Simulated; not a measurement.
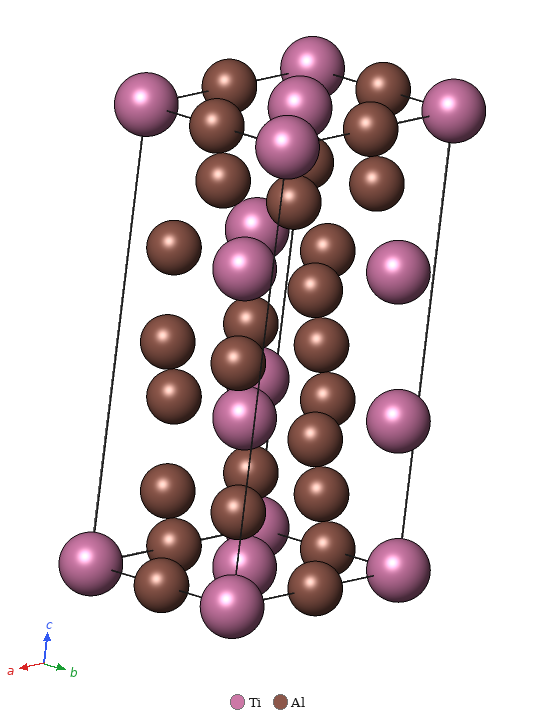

This spheres-only model is shown from a general direction. The frame is the conventional unit cell; atoms at its boundary are shown with their periodic copies.

TiAl₃, space group Cm (No. 8), a = 5.59 Å, b = 5.59 Å, c = 12.01 Å, α = 90.00°, β = 98.93°, γ = 90.00°.

Computational set-up: unnamed code, DFT r2SCAN, scalar-relativistic, plane waves, PAW, a basis cut at 500 eV, k-points about 0.13 Å⁻¹ apart, Gaussian smearing of 0.15 eV, no spin polarisation.

> What is the band gap, if any?

No gap: in this calculation bands cross the Fermi level.

> Would the cell expand or shrink if it could?

The computed pressure is 3.6 GPa (compressed: it would expand). The stress isn't hydrostatic: its largest component is 10.5 GPa in size.

Origin of the cell: a structure listed in the Materials Project. The cell was then strained or its atoms displaced on purpose. An electronic-structure calculation with the program was run on it.

At this level of theory the run's own cell isn't at rest (forces up to 3.7 eV/Å), so its distances can differ from those at equilibrium, the more so the softer the solid.

Timing: the r2SCAN single point behind this (12 atoms in its input) took 2.3 min of wall time on 2 threads of Intel Xeon Platinum 8259CL (Skylake/Cascade Lake), with a peak memory of 1.6 GiB. The host was shared, and the program was a development build.
